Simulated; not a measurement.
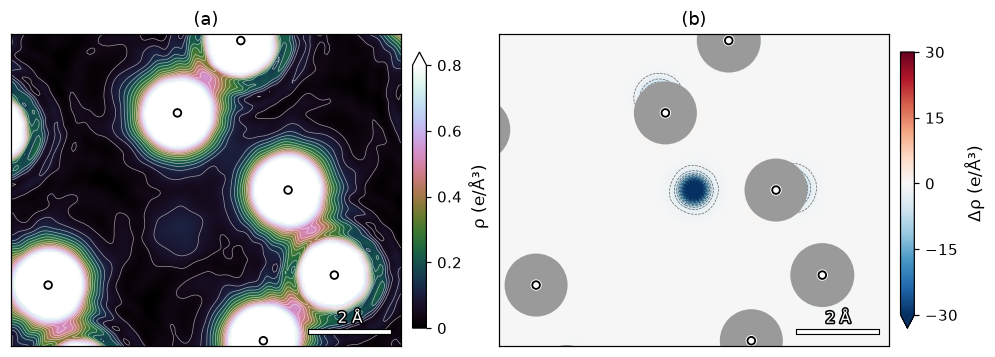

A point defect in GaAs, in a 48-site supercell (relaxed): (a) valence pseudo-density and (b) its difference from the perfect crystal, on a plane through the defect site (centre) and two of its neighbours; periodic copies of the defect may show near the edges. Circles mark nuclei; grey discs cover the cores in (b).

Host space group P6_3mc; k mesh 2×2×2, Gaussian smearing of 0.05 eV; spin-polarised. The host cell comes from a database of computed structures, not from a measurement. The defect started at one place with small seeded moments; other sites and spin states weren't tried.

Level of theory: DFT PBE, scalar-relativistic, plane waves, PAW.

Which defect is it: interstitial H, a gallium vacancy or an arsenic vacancy?

Answer. A gallium vacancy: the site holds no atom, and the density that its bonds or shells gave is missing. Counted by group (filled d shells left out), the cell holds 3 valence electrons fewer than the perfect one, and no moment. The electron count is odd, yet no moment remains: both spins share partly filled bands (by smearing, or filled at some k-points only), which isn't shown to be the ground state.

Cost: 3 timed runs behind this (inputs of 47 to 48 atoms) needed 23 s to 8.2 min of wall time each, on 8 threads of Arm Neoverse V2. Launch command: `dft run input.yaml --threads 8 --pin off --max-ram 16384MiB --backend cpu --events-out ev --progress --plain --runs-dir out`. The machines were shared, so the times are rough. The program was a development build.
